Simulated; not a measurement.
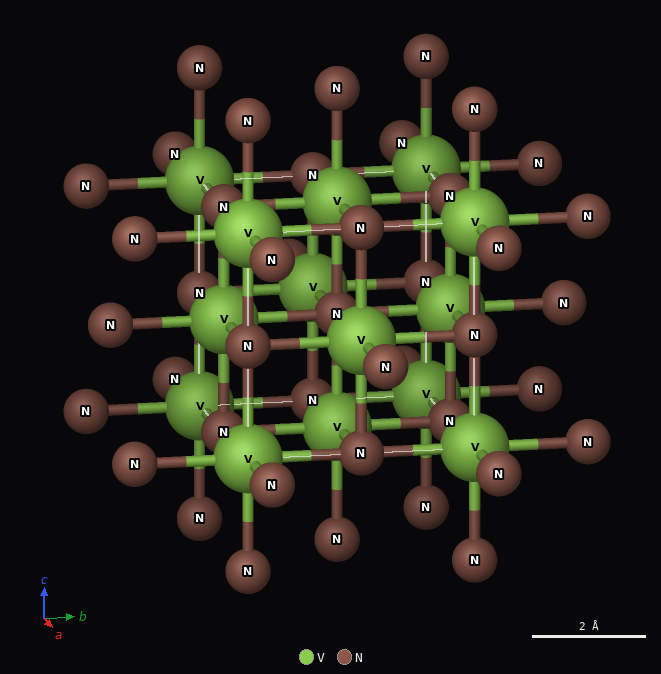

Ball-and-stick representation of a periodic structure, projected slightly off an axis. The conventional unit cell is outlined; an atom on or near a face, edge or corner is repeated at each equivalent position. A few atoms beyond the faces are included.

Treated as bonds: N–V up to 2.60 Å (cut-off distances).

The composition is VN.

> What is the name of this structure type?

Rock salt (NaCl type).

> Describe the environment of the N atoms.

Six V in an octahedral arrangement at about 2.1 Å.

> What is V bonded to?

Six N in an octahedral arrangement at about 2.1 Å. Some metal-metal contacts may not be counted.

> Is the bonded network molecular, chain-like, layered or three-dimensional?

The bonds build a three-dimensional framework.

The initial geometry was a structure listed in the Materials Project. Earlier steps of the study may have refined or changed the cell and positions. The program was used for an electronic-structure calculation on it.

Run time: the PBE single point behind this (2 atoms in its input) took 2.1 s on one thread (processor not recorded). Launch command: `dft run input.yaml --threads 1 --pin off --max-ram 1331MiB --backend cpu --events-out ev --progress --plain --runs-dir out`. The program was a development build.
